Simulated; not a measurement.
# Zn$_{16}$CuO$_{16}$ (cell charge +1, with a compensating background) (cell with a defect): what the fields show

Input file:

```
crystal:
  lattice:
    - [-5.6084659105, -5.6084659105, 0.0]
    - [-5.6084659105, 5.6084659105, 0.0]
    - [5.6084659105, 0.0, -6.5582403638]
  atoms:
    - { symbol: Zn, position: [0.4513033582, 0.6395117986, 0.2573615323] }
    - { symbol: Zn, position: [0.1999589891, 0.3786891092, 0.7466820921] }
    - { symbol: Zn, position: [0.9401928867, 0.1180004817, 0.2451758041] }
    - { symbol: Zn, position: [0.678920171, 0.8302171114, 0.7363328046] }
    - { symbol: Zn, position: [0.8049829174, 0.6271753224, 0.2451758041] }
    - { symbol: Zn, position: [0.5574126336, 0.4061156931, 0.7363328046] }
    - { symbol: Zn, position: [0.3060581741, 0.1178497338, 0.2573615323] }
    - { symbol: Zn, position: [0.0467231029, 0.8679929829, 0.7466820921] }
    - { symbol: Zn, position: [0.2354882014, 0.5689418259, 0.4926384677] }
    - { symbol: Zn, position: [0.0447828886, 0.3175873664, 0.0136671954] }
    - { symbol: Zn, position: [0.7569995183, 0.0700170826, 0.5048241959] }
    - { symbol: Zn, position: [0.4963108908, 0.8282768971, 0.0033179079] }
    - { symbol: Zn, position: [0.2478246776, 0.9348071133, 0.5048241959] }
    - { symbol: Zn, position: [0.0070070171, 0.6750410109, 0.0033179079] }
    - { symbol: Zn, position: [0.7571502662, 0.4236966418, 0.4926384677] }
    - { symbol: Zn, position: [0.4688843069, 0.196079829, 0.0136671954] }
    - { symbol: O, position: [0.1286230296, 0.3032073535, 0.2547915165] }
    - { symbol: O, position: [0.8696333111, 0.059172702, 0.756716328] }
    - { symbol: O, position: [0.6284641558, 0.8128523289, 0.2492178426] }
    - { symbol: O, position: [0.3747382119, 0.5680008057, 0.7502027135] }
    - { symbol: O, position: [0.1207536868, 0.9363655136, 0.2492178426] }
    - { symbol: O, position: [0.8754645016, 0.6822019077, 0.7502027135] }
    - { symbol: O, position: [0.6261684869, 0.451584163, 0.2547915165] }
    - { symbol: O, position: [0.3870830169, 0.197543626, 0.756716328] }
    - { symbol: O, position: [0.0621476711, 0.7542463132, 0.5007821574] }
    - { symbol: O, position: [0.815827298, 0.4879169831, -0.006716328] }
    - { symbol: O, position: [0.5717926465, 0.2488315131, 0.4952084835] }
    - { symbol: O, position: [0.3069991943, -0.0004645016, -0.0002027135] }
    - { symbol: O, position: [0.423415837, 0.7463769704, 0.4952084835] }
    - { symbol: O, position: [0.1927980923, 0.5002617881, -0.0002027135] }
    - { symbol: O, position: [0.9386344864, 0.2465358442, 0.5007821574] }
    - { symbol: O, position: [0.677456374, 0.0053666889, -0.006716328] }
    - { symbol: Cu, position: [0.6875, 0.1875, 0.875], spin: 2.0 }
  host:
    lattice:
      - [5.6084659105, 0.0, 0.0]
      - [0.0, 5.6084659105, 0.0]
      - [0.0, 0.0, 3.2791201819]
    atoms:
      - { symbol: Zn, position: [0.1816771471, 0.1816771471, 0.5] }
      - { symbol: Zn, position: [0.8183228529, 0.8183228529, 0.5] }
      - { symbol: Zn, position: [0.6816771471, 0.3183228529, 0.0] }
      - { symbol: Zn, position: [0.3183228529, 0.6816771471, 0.0] }
      - { symbol: O, position: [0.8184281455, 0.1815718545, 0.5] }
      - { symbol: O, position: [0.1815718545, 0.8184281455, 0.5] }
      - { symbol: O, position: [0.6815718545, 0.6815718545, 0.0] }
      - { symbol: O, position: [0.3184281455, 0.3184281455, 0.0] }
total_charge: 1
basis:
  ecutwfc: 420
  xc_grid: 2
kpoints:
  mp_grid: { grid: [2, 2, 2], shift: [0.0, 0.0, 0.0] }
hamiltonian:
  xc: pbe
scf:
  occupations: { method: gaussian, width: 0.01 }
output:
  forces: true
  stress: false
  eigenvalues: true
  populations: true
  charged_corrections:
    defect_position: [0.6875, 0.1875, 0.875]
    epsilon: [[10.5734, 0.0, 0.0], [0.0, 10.5734, 0.0], [0.0, 0.0, 9.4013]]
  write_density: true
  write_potential: true
  elf: true
  volumetric_format: npy
magnetization:
  spin_polarized: true
relax:
  adjacent_minimum: "off"
  f_tol: 0.025
  max_steps: 45
```

Command:

```sh
dft run input.yaml --threads 4 --pin off --max-ram 10240MiB --backend cpu --events-out ev --progress --plain --runs-dir out
```

Spin-polarised.

The calculation used an electronic-structure code, DFT PBE, scalar-relativistic, plane waves, PAW.

In a PAW calculation such maps are meaningful between the atoms, not at the nuclei.

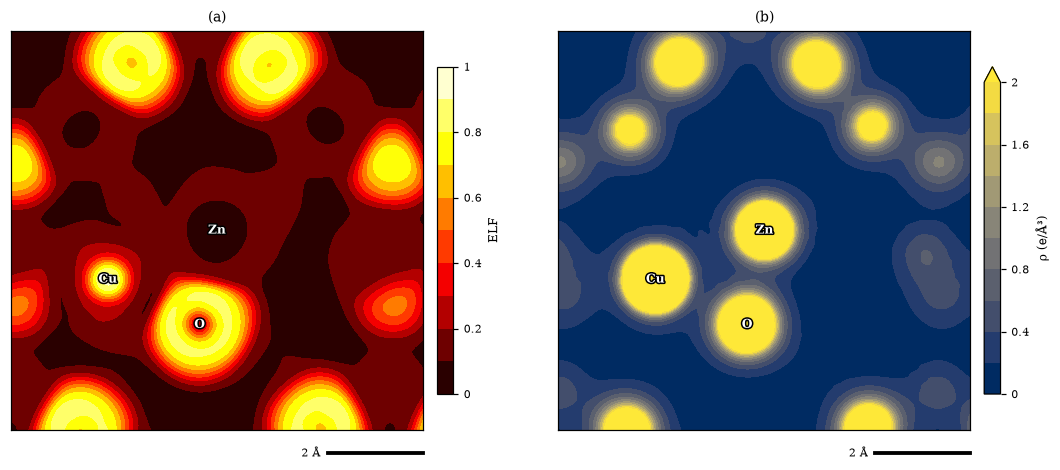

Figure 1. (a) electron localisation function; (b) valence pseudo-density on the (011̄) plane of the calculation cell.

> Read the bonding off the picture.

- The section cuts through Zn, O and Cu sites.
- Atoms just off the plane (Zn, 0.5 Å away and O, 0.3 Å away) can leave unmarked features too.
- Cu–O (2.14 Å): the density is about 0.42 e/Å³ at the midpoint; the ELF peaks at about 0.80 in the valence shell of O, 0.6 Å from its nucleus, and is about 0.15 at the midpoint (no shared electron pair shows on this line).
- Zn–O (2.01 Å): ρ at the midpoint is about 0.56 e/Å³; the ELF peaks at about 0.80 in the valence shell of O, 0.6 Å from its nucleus, and is about 0.25 at the midpoint; no shared electron pair shows on this line.
- Between the atoms the lowest density in this plane is 0.02 e/Å³.
- The features right at Cu lie inside the PAW spheres, where the map follows smoothed inner orbitals and isn't to be read closely.

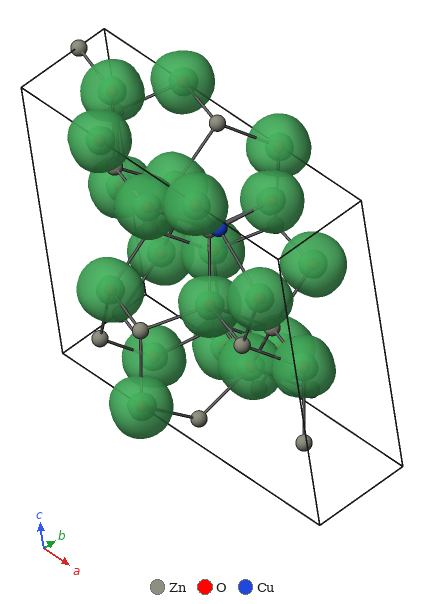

Figure 2. Isosurface of the ELF at 0.7 (green), seen slightly off an axis. Core shells and regions of very low density are left out. Sticks mark near contacts.

> Describe the localisation domains.

At this value the surface marks out 16 regions wrapped around O (the valence shell of each), counted in one cell of 33 atoms. Regions shared between cells count once.


Zn–O (1.93 Å): the ELF peaks at about 0.80 in the valence shell of O, 0.6 Å from its nucleus, and is about 0.25 at the midpoint; no shared electron pair shows on this line.

> Does the calculation give a band gap?

It has no gap at the Fermi level at this level of theory.

Run time: the PBE relaxation behind this (33 atoms in its input) took 21 s (wall time) on 4 threads of Intel Xeon 6975P-C (Granite Rapids), with a peak memory of 1.9 GiB. The machine was shared, and the program was a development build.
